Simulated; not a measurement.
**Run report: SnO, geometry relaxation (part 3 of 3)**

Continued. System: SnO (4 atoms in the cell). Method: DFT, PBE, plane waves, PAW, no spin polarisation; cutoff 420 eV, 12×12×10 k-mesh, Gaussian smearing of 0.1 eV. The structure derives from a Materials Project entry. Some settings of this run were made unusual or wrong on purpose.

Geometry of the input (Å; fractional positions):
```
3.7146  0.0000  0.0000
0.0000  3.7146  0.0000
0.0000  0.0000  4.5025
Sn 0.0000  0.5000  0.2502
Sn 0.5000  0.0000  0.7498
O  0.5000  0.5000  0.0000
O  0.0000  0.0000  0.0000
```

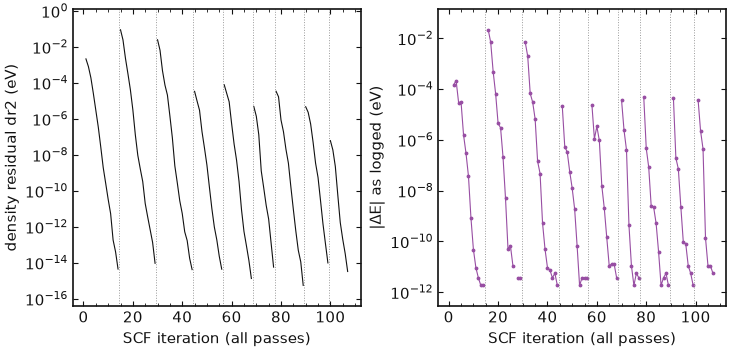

Convergence of the self-consistent field: density residual dr2 and size of the energy change against the SCF iteration. The dotted lines part the SCF passes of the relaxation: geometry steps, rejected trials and re-solves on a re-selected basis. The 9 passes take 8 to 15 iterations each, 107 in all.

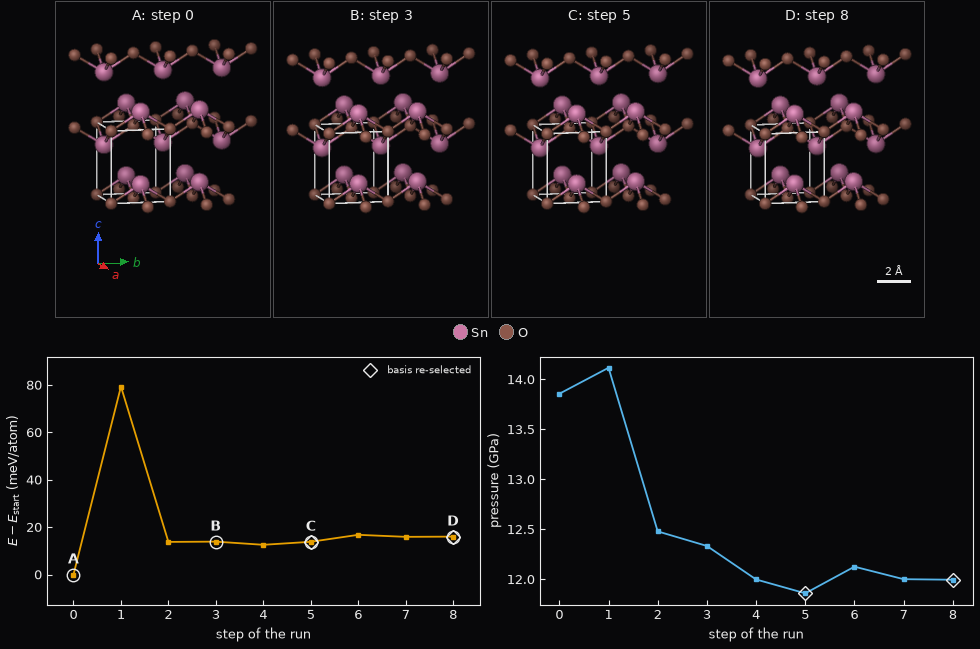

Frames of the relaxation (ball-and-stick view of the cell of the calculation, repeated 1 × 2 × 2, with bonded neighbours outside it, seen slightly off an axis) above the curves, on which the letters mark them (the first geometry is step 0 here and step 1 in the log).

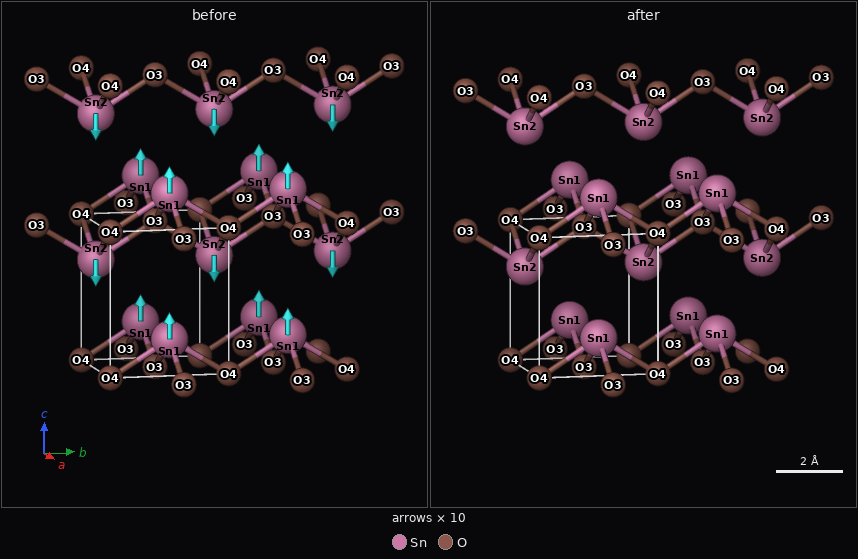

Before (left) and after (right) the relaxation, at one scale (ball-and-stick view of the cell of the calculation, repeated 1 × 2 × 2, with bonded neighbours outside it, seen slightly off an axis). The teal arrows give the displacements (without the part carried along by the change of the cell), magnified 10 times. Over 6 geometry steps the energy rises by 15.9 meV per atom. Largest force component: 1.2 eV/Å at the start, under 0.0001 eV/Å at the end. Pressure: 13.86 GPa at the start and 12.00 GPa at the end. The largest moves relative to the cell, 0.085 Å, are those of Sn1 and Sn2. O stays in place. The drawn cell changes as follows: a = b 3.715 → 3.722 Å (+0.2 %), c 4.503 → 4.325 Å (−3.9 %); the volume changes by −3.6 %. Distances before and after: Sn1–O3 2.172 → 2.196 Å. The space group stays P4/nmm (No. 129). The energy change given includes the shifts at the re-selections in mid-walk, which come without any move. A last SCF at the same geometry on a re-selected plane-wave basis shifts the energy by +0.1 meV per atom. (Atoms are counted from 1 in the order of the input.)

```
basis re-selected at this cell: Δ(F+E_penalty+E_count) = +3.785e-4 eV, ΔP = -0.005 GPa vs the last step (what re-selecting the basis moved, of the pressure what is left beyond the Pulay correction that the steps carried, after the strain that the cell walked since its last selection, with what the two solves' SCF thresholds leave and, on support functions, any second-order correction that the steps lacked; it is no measure of the basis error at this ecutwfc). This SCF's stress stands 1.42e-2 GPa from its target on what of the cell is left free (relax.cell.stress_tol is 8.00e-2 GPa) and its largest allowed force component is 6.31e-5 eV/Å (relax.f_tol is 8.00e-3 eV/Å): within both
SCF converged after 8 iterations
Free energy (F): -13182.976709 eV
Harris-Foulkes:  -13182.976709 eV  (|F-HF|=3.64e-12)
Internal energy: -13182.974949 eV  (E = F + TS)
E sigma→0 (E₀):  -13182.975829 eV
Entropy (-TS):   -0.001761 eV (-0.440 meV/atom)
Fermi energy:    12.433821 eV
--- Per-component energies (eV) ---
  E_band       = -97.375752
  E_kinetic    = 729.674994
  E_local      = -2158.447382  (includes V_loc(G=0)·N_el)
  E_nonlocal   = 33.022532
  E_hartree    = 1233.697493
  E_xc         = -914.302138
  E_vxc        = -382.798126  (∫ρ·V_xc dr)
  E_paw        = -8591.819674  (= ΣΔE_a)
  E_vpaw       = -786.227629  (= ΣTr[D̂ρ^β])
  E_aug_tail   = 0.004874  (compensation charges beyond the density's cutoff)
  E_ewald      = -3514.805647
  E_smearing   = -0.001761  (= −TS)
  E_closure    = 0.000000  (closes the sum)
  Σ components = -13182.976709   (vs F -13182.976709, Δ=0.00e0)
--- Forces (eV/Å), atoms counted from 1 ---
  atom   1  Sn     0.00000000     0.00000000    -0.00006311
  atom   2  Sn     0.00000000     0.00000000     0.00006311
  atom   3  O      0.00000000     0.00000000     0.00000000
  atom   4  O      0.00000000     0.00000000    -0.00000000
  max |Σ_I F_I| component: 1.67e-16 eV/Å
--- Stress (GPa, compression-positive) ---
       12.000217       0.000000       0.000000
        0.000000      12.000217       0.000000
        0.000000       0.000000      11.985802
  P = ⅓ Tr σ = 11.9954 GPa (119.954 kbar)
--- Band table (eV; the first three rows and the last of 168) ---
  k-point 0: bands = ["-9.8791", "-9.3920", "-9.3920", "-9.3393", "-9.3345", "-9.3322", "-9.2160", "-9.2100", "-9.1906", "-9.1906", "-8.3424", "-5.3085", "4.6527", "4.7646", "5.7239", "5.7239", "8.7067", "9.1326", "9.1326", "12.5871", "15.4657", "16.4876", "16.4876", "18.5437"]
  k-point 1: bands = ["-9.8731", "-9.3877", "-9.3877", "-9.3454", "-9.3321", "-9.3297", "-9.2179", "-9.2126", "-9.1962", "-9.1962", "-8.3315", "-5.3090", "3.8040", "5.7327", "5.7508", "5.7508", "8.6909", "9.1319", "9.1319", "12.5861", "15.2097", "16.1703", "16.1703", "18.2444"]
  k-point 2: bands = ["-9.8565", "-9.3750", "-9.3750", "-9.3619", "-9.3252", "-9.3223", "-9.2233", "-9.2200", "-9.2121", "-9.2121", "-8.3027", "-5.3100", "3.0544", "5.8229", "5.8229", "6.8394", "8.6500", "9.1295", "9.1295", "12.5175", "14.6825", "15.5550", "15.5550", "17.5080"]
  k-point 167: bands = ["-9.7824", "-9.7824", "-9.3206", "-9.3206", "-9.3052", "-9.3052", "-9.2758", "-9.2758", "-9.2115", "-9.2115", "-6.2216", "-6.2216", "3.1390", "3.1390", "6.0513", "6.0513", "8.9743", "8.9743", "9.8132", "9.8132", "14.4717", "14.4717", "17.8249", "17.8249"]
--- Relaxed structure (7 steps of the walk, 7 accepted, 2 SCFs on fresh bases) ---
  F+E_penalty+E_count = -13182.97670944 eV   max|allowed force component| = 6.311e-5 eV/Å   (the final SCF, on the basis selected at the relaxed cell)
  cell:  # Å, volume = 59.9045 Å³
    - [3.721529298569753, 7.253486591706297e-34, 0.0]
    - [3.6408551374712545e-34, 3.721529298569753, 0.0]
    - [0.0, 0.0, 4.325303019079718]
  atoms:
    - { symbol: Sn, position: [2.4151407889802737e-35, 0.5, 0.26981523701346055] }
    - { symbol: Sn, position: [0.5, 1.2657970592138526e-37, 0.7301847629865392] }
    - { symbol: O, position: [0.5, 0.5, 0.0] }
    - { symbol: O, position: [-5.139136060408756e-35, 2.5315941184279587e-38, 0.0] }
```

Trajectory as extended XYZ (Å, eV, eV/Å), 9 frames, from step=1 to step=9:
```
4
Lattice="3.7146 0.0000 0.0000 0.0000 3.7146 0.0000 0.0000 0.0000 4.5025" Properties=species:S:1:pos:R:3:forces:R:3 step=1 energy=-13183.04066 pressure_GPa=13.86
Sn    0.0000    1.8573    1.1268    0.0000   0.0000   1.2136
Sn    1.8573    0.0000    3.3758    0.0000   0.0000  -1.2136
O     1.8573    1.8573    0.0000    0.0000   0.0000   0.0000
O     0.0000    0.0000    0.0000    0.0000   0.0000   0.0000
4
Lattice="3.6626 0.0000 0.0000 0.0000 3.6626 0.0000 0.0000 0.0000 4.2823" Properties=species:S:1:pos:R:3:forces:R:3 step=2 energy=-13182.72342 pressure_GPa=14.12
Sn    0.0000    1.8313    1.2206    0.0000   0.0000  -0.9776
Sn    1.8313    0.0000    3.0617    0.0000   0.0000   0.9776
O     1.8313    1.8313    0.0000    0.0000   0.0000   0.0000
O     0.0000    0.0000    0.0000    0.0000   0.0000   0.0000
4
Lattice="3.7086 0.0000 0.0000 0.0000 3.7086 0.0000 0.0000 0.0000 4.3605" Properties=species:S:1:pos:R:3:forces:R:3 step=3 energy=-13182.98562 pressure_GPa=12.48
Sn    0.0000    1.8543    1.1707    0.0000   0.0000   0.0613
Sn    1.8543    0.0000    3.1898    0.0000   0.0000  -0.0613
O     1.8543    1.8543    0.0000    0.0000   0.0000   0.0000
O     0.0000    0.0000    0.0000    0.0000   0.0000   0.0000
4
Lattice="3.7125 0.0000 0.0000 0.0000 3.7125 0.0000 0.0000 0.0000 4.3501" Properties=species:S:1:pos:R:3:forces:R:3 step=4 energy=-13182.98517 pressure_GPa=12.33
Sn    0.0000    1.8562    1.1701    0.0000   0.0000   0.0308
Sn    1.8562    0.0000    3.1800    0.0000   0.0000  -0.0308
O     1.8562    1.8562    0.0000    0.0000   0.0000   0.0000
O     0.0000    0.0000    0.0000    0.0000   0.0000   0.0000
4
Lattice="3.7201 0.0000 0.0000 0.0000 3.7201 0.0000 0.0000 0.0000 4.3371" Properties=species:S:1:pos:R:3:forces:R:3 step=5 energy=-13182.99052 pressure_GPa=12.00
Sn    0.0000    1.8601    1.1684    0.0000   0.0000   0.0007
Sn    1.8601    0.0000    3.1688    0.0000   0.0000  -0.0007
O     1.8601    1.8601    0.0000    0.0000   0.0000   0.0000
O     0.0000    0.0000    0.0000    0.0000   0.0000   0.0000
4
Lattice="3.7201 0.0000 0.0000 0.0000 3.7201 0.0000 0.0000 0.0000 4.3371" Properties=species:S:1:pos:R:3:forces:R:3 step=6 energy=-13182.98542 pressure_GPa=11.86
Sn    0.0000    1.8601    1.1684    0.0000   0.0000   0.0019
Sn    1.8601    0.0000    3.1688    0.0000   0.0000  -0.0019
O     1.8601    1.8601    0.0000    0.0000   0.0000   0.0000
O     0.0000    0.0000    0.0000    0.0000   0.0000   0.0000
4
Lattice="3.7219 0.0000 0.0000 0.0000 3.7219 0.0000 0.0000 0.0000 4.3210" Properties=species:S:1:pos:R:3:forces:R:3 step=7 energy=-13182.97366 pressure_GPa=12.13
Sn    0.0000    1.8610    1.1656    0.0000   0.0000   0.0201
Sn    1.8610    0.0000    3.1553    0.0000   0.0000  -0.0201
O     1.8610    1.8610    0.0000    0.0000   0.0000   0.0000
O     0.0000    0.0000    0.0000    0.0000   0.0000   0.0000
4
Lattice="3.7215 0.0000 0.0000 0.0000 3.7215 0.0000 0.0000 0.0000 4.3253" Properties=species:S:1:pos:R:3:forces:R:3 step=8 energy=-13182.97709 pressure_GPa=12.00
Sn    0.0000    1.8608    1.1670    0.0000   0.0000  -0.0001
Sn    1.8608    0.0000    3.1583    0.0000   0.0000   0.0001
O     1.8608    1.8608    0.0000    0.0000   0.0000   0.0000
O     0.0000    0.0000    0.0000    0.0000   0.0000   0.0000
4
Lattice="3.7215 0.0000 0.0000 0.0000 3.7215 0.0000 0.0000 0.0000 4.3253" Properties=species:S:1:pos:R:3:forces:R:3 step=9 energy=-13182.97671 pressure_GPa=12.00
Sn    0.0000    1.8608    1.1670    0.0000   0.0000  -0.0001
Sn    1.8608    0.0000    3.1583    0.0000   0.0000   0.0001
O     1.8608    1.8608    0.0000    0.0000   0.0000   0.0000
O     0.0000    0.0000    0.0000    0.0000   0.0000   0.0000
```

Run time: the run behind this (4 atoms in its input) took 2.2 min on one thread of Intel Xeon Platinum 8488C (Sapphire Rapids), with a peak memory of 0.53 GiB. Launch command: `dft run input.yaml --threads 1 --pin off --max-ram 2560MiB --backend cpu --events-out ev --progress --plain --runs-dir out`. The host was shared, so the time is rough. The program was a development build.
